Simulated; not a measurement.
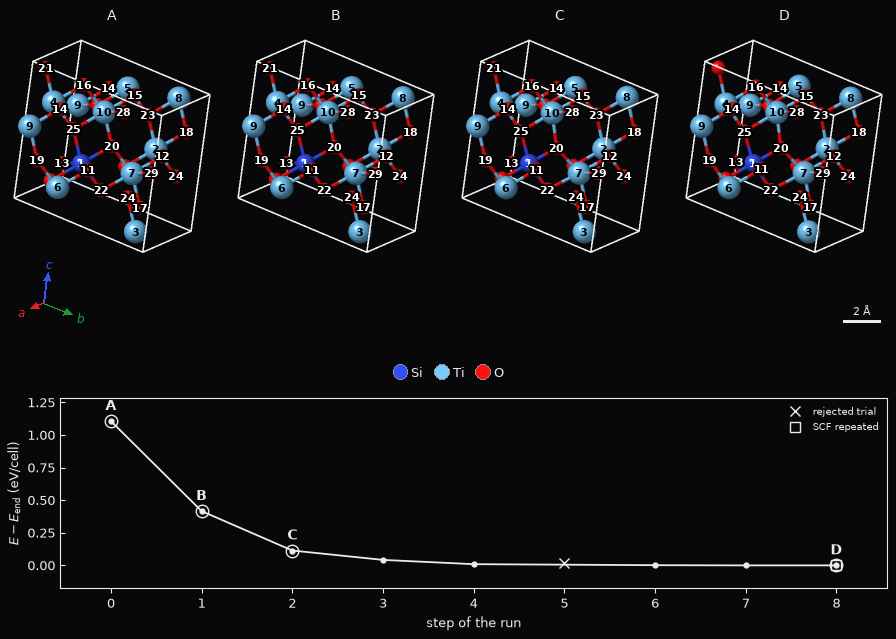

Frames of a relaxation of a defect cell of composition Ti9SiO20, marked on the history of the run. Style: ball-and-stick. Shown: the cell of the calculation (origin shifted), slightly off an axis.

Theory: DFT PBEsol, scalar-relativistic, plane waves, PAW.

Input
```yaml
crystal:
  lattice:
    - [-5.6531885842, 1.8843961947, -4.7791519191]
    - [-1.8843961947, -5.6531885842, 4.7791519191]
    - [1.8843961947, 5.6531885842, 4.7791519191]
  atoms:
    - { symbol: Si, position: [0.4, 0.6, 0.8] }
    - { symbol: Ti, position: [0.0, 0.0, 0.0] }
    - { symbol: Ti, position: [0.8, 0.2, 0.6] }
    - { symbol: Ti, position: [0.6, 0.4, 0.2] }
    - { symbol: Ti, position: [0.2, 0.8, 0.4] }
    - { symbol: Ti, position: [0.7, 0.55, 0.65] }
    - { symbol: Ti, position: [0.3, 0.95, 0.85] }
    - { symbol: Ti, position: [0.1, 0.15, 0.45] }
    - { symbol: Ti, position: [0.9, 0.35, 0.05] }
    - { symbol: Ti, position: [0.5, 0.75, 0.25] }
    - { symbol: O, position: [0.7, 0.7574304757, 0.8574304757] }
    - { symbol: O, position: [0.3, 0.1574304757, 0.0574304757] }
    - { symbol: O, position: [0.1, 0.3574304757, 0.6574304757] }
    - { symbol: O, position: [0.9, 0.5574304757, 0.2574304757] }
    - { symbol: O, position: [0.5, 0.9574304757, 0.4574304757] }
    - { symbol: O, position: [0.6, 0.6074304757, 0.4074304757] }
    - { symbol: O, position: [0.2, 0.0074304757, 0.6074304757] }
    - { symbol: O, position: [1.0, 0.2074304757, 0.2074304757] }
    - { symbol: O, position: [0.8, 0.4074304757, 0.8074304757] }
    - { symbol: O, position: [0.4, 0.8074304757, 0.0074304757] }
    - { symbol: O, position: [0.7, 0.3425695243, 0.4425695243] }
    - { symbol: O, position: [0.3, 0.7425695243, 0.6425695243] }
    - { symbol: O, position: [0.1, 0.9425695243, 0.2425695243] }
    - { symbol: O, position: [0.9, 0.1425695243, 0.8425695243] }
    - { symbol: O, position: [0.5, 0.5425695243, 0.0425695243] }
    - { symbol: O, position: [0.4, 0.3925695243, 0.5925695243] }
    - { symbol: O, position: [1.0, 0.7925695243, 0.7925695243] }
    - { symbol: O, position: [0.8, 0.9925695243, 0.3925695243] }
    - { symbol: O, position: [0.6, 0.1925695243, 0.9925695243] }
    - { symbol: O, position: [0.2, 0.5925695243, 0.1925695243] }
  host:
    lattice:
      - [-1.8843961947, 1.8843961947, 4.7791519191]
      - [1.8843961947, -1.8843961947, 4.7791519191]
      - [1.8843961947, 1.8843961947, -4.7791519191]
    atoms:
      - { symbol: Ti, position: [0.0, 0.0, 0.0] }
      - { symbol: Ti, position: [0.75, 0.25, 0.5] }
      - { symbol: O, position: [0.9574304757, 0.4574304757, 0.5] }
      - { symbol: O, position: [0.2074304757, 0.2074304757, 0.0] }
      - { symbol: O, position: [0.5425695243, 0.0425695243, 0.5] }
      - { symbol: O, position: [0.7925695243, 0.7925695243, 0.0] }
basis:
  ecutwfc: 420
  xc_grid: 2
kpoints:
  mp_grid: { grid: [2, 2, 2], shift: [0.5, 0.5, 0.5] }
hamiltonian:
  xc: pbesol
scf:
  occupations: { method: gaussian, width: 0.02 }
output:
  forces: true
  stress: false
  eigenvalues: true
  charged_corrections: { defect_position: [0.4, 0.6, 0.8] }
relax:
  adjacent_minimum: "off"
  f_tol: 0.03
  max_steps: 40
```

Launched with:
```bash
dft run input.yaml --threads 8 --pin off --max-ram 16384MiB --backend cpu --events-out ev --progress --plain --runs-dir out
```

Q: What happens along the run?

A: Over 6 accepted moves (8 points after the start) the energy falls by 1.107 eV per cell of the calculation. Largest force component: 2.3 eV/Å at the start, 0.016 eV/Å at the end. The line search rejected the trial step at point 5 of the run, counted from 0. 1 step only repeated the SCF at the same geometry. The largest moves, 0.19 Å, are those of O20 and O26. O20 goes along [0 −1 −1]. By element the largest moves are O 0.19 Å, Ti 0.12 Å. Si stays in place. The cell doesn't change. Near-neighbour distances that change, for instance: Si1–O20 1.983 → 1.791 Å, Ti10–O25 1.983 → 2.126 Å, Si1–O11 1.928 → 1.819 Å, Ti2–O12 1.928 → 2.036 Å. Bond angles that change, for instance: Ti6–O26–Ti8 155.6° → 142.9°, O26–Ti6–O27 155.6° → 147.2°, O11–Ti6–O26 77.8° → 69.9°. The run took 28 s on 8 threads of Arm Neoverse V2, with other jobs on the host, peak memory 1.1 GiB. From step 0 to 1: O atoms move most (0.08 Å), energy −0.690 eV per cell of the calculation. From step 1 to 2: O atoms move most (0.13 Å), energy −0.302 eV per cell of the calculation. From step 2 to 8: Ti atoms move most (0.07 Å), energy −0.114 eV per cell of the calculation.

```tsv
step	E − E(0), meV/atom	largest force component, eV/Å	note
0	0.00	2.3005	
1	-23.01	1.4996	
2	-33.08	0.5568	
3	-35.48	0.1574	
4	-36.58	0.1058	
5	-36.25	0.2686	rejected
6	-36.83	0.0709	
7	-36.88	0.0157	
8	-36.88	0.0157	same geometry, SCF repeated
```

Limits of the set-up: the periodic images lie only 7.6 Å apart, so the values are limited by the cell's size.
